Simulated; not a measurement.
System: FeO, space group Fm-3m (No. 225).

Starting cell:
```cif
data_structure
_symmetry_space_group_name_H-M 'P 1'
_symmetry_Int_Tables_number 1
_cell_length_a 3.0469
_cell_length_b 3.0469
_cell_length_c 3.0469
_cell_angle_alpha 59.990
_cell_angle_beta 59.990
_cell_angle_gamma 59.990
_cell_volume 20.00
loop_
_atom_site_label
_atom_site_type_symbol
_atom_site_fract_x
_atom_site_fract_y
_atom_site_fract_z
_atom_site_occupancy
Fe1 Fe 0.00000 0.00000 0.00000 1
O1 O 0.50000 0.50000 0.50000 1
```

Calculation: third-order Birch-Murnaghan fit to density functional energies at scaled volumes of the given relaxed cell, shape and atoms relaxed at each volume (as far as symmetry leaves them free); energies count from the fitted minimum; plane waves with PAW datasets, Γ-centred k mesh. Level: PBE, collinear spin. The state reached is ferromagnetic.

wave cutoff 420 eV; k mesh 18×18×18; occupations Gaussian; smearing width 0.1 eV.

Predict the energy above the minimum, pressure and largest moment against volume. The volume takes the values 9.399, 9.699, 9.999, 10.299, 10.599 Å³/atom.

A third-order Birch–Murnaghan fit gives V0 = 10.00 Å³/atom, B0 = 185 GPa and B′ = 4.5. The energy above the minimum is 23.2 meV/atom at volume 9.399 Å³/atom and 18.8 meV/atom at 10.599 Å³/atom; the lowest computed point is at volume 9.999 Å³/atom (0.0 meV/atom), and no other minimum shows. The pressure falls from 13.18 GPa at volume 9.399 Å³/atom to −9.43 GPa at 10.599 Å³/atom, and changes sign near 10.00 Å³/atom. The largest moment rises from 3.42 μB at volume 9.399 Å³/atom to 3.48 μB at 10.599 Å³/atom.

| volume (Å³/atom) | energy above the minimum (meV/atom) | pressure (GPa) | largest moment (μB) |
| --- | --- | --- | --- |
| 9.399 | 23.2 | 13.18 | 3.42 |
| 9.699 | 5.4 | 6.05 | 3.44 |
| 9.999 | 0.0 | 0.00 | 3.45 |
| 10.299 | 5.0 | −5.12 | 3.46 |
| 10.599 | 18.8 | −9.43 | 3.48 |

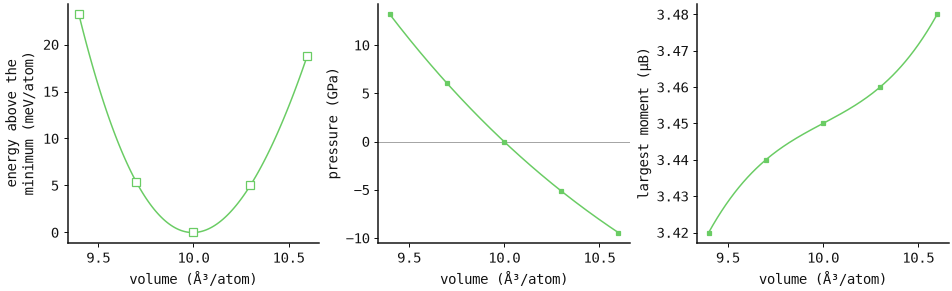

Note: another magnetic order may lie lower.

Wall-clock times with 2 atoms in the input, where recorded: PBE fixed-volume relaxation (4 runs), 77 to 90 s each; PBE cell relaxation, 3.8 min. They ran on one thread of Intel Xeon Platinum 8175M (Skylake/Cascade Lake). Launch command: `dft run input.yaml --threads 1 --pin off --max-ram 2560MiB --backend cpu --events-out ev --progress --plain --runs-dir out`. The times give a sense of scale, and aren't a controlled comparison. The hosts were shared with other jobs. The program was a development build.
